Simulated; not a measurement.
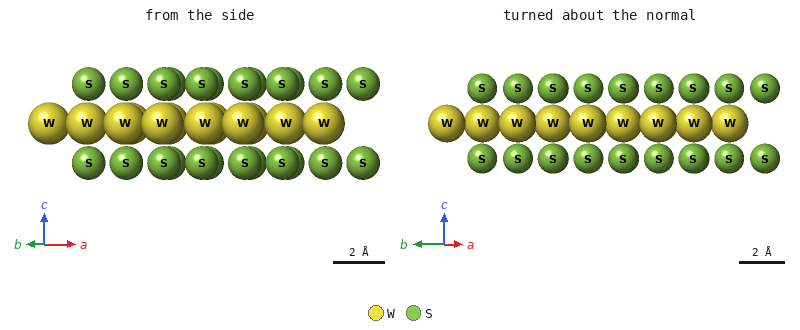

A spheres-only picture of a periodic sheet, seen from the side and turned about the normal. The surface normal points up in side views; the vacuum is left out. 3×4 cells are drawn in the plane, with atoms at the edges repeated.

The cell holds 1 W, 2 S.

### Give the termination of both faces.

The top face ends in S, the bottom face in S. The two faces are alike.

### What is the thickness of the slab?

About 3.1 Å from the lowest to the highest atom.

### What layers make up the slab, from top to bottom?

Three planes: S / W / S.

Origin of the cell: a structure listed in the Materials Project. The cell was then strained or its atoms displaced on purpose. An electronic-structure calculation with the program was run on it.

Timing: the r2SCAN single point behind this (3 atoms in its input) took 2 min (wall time) on one thread of Intel Xeon at 2.5 GHz (Skylake/Cascade Lake), with a peak memory of 0.88 GiB. The host was shared, and the program was a development build.
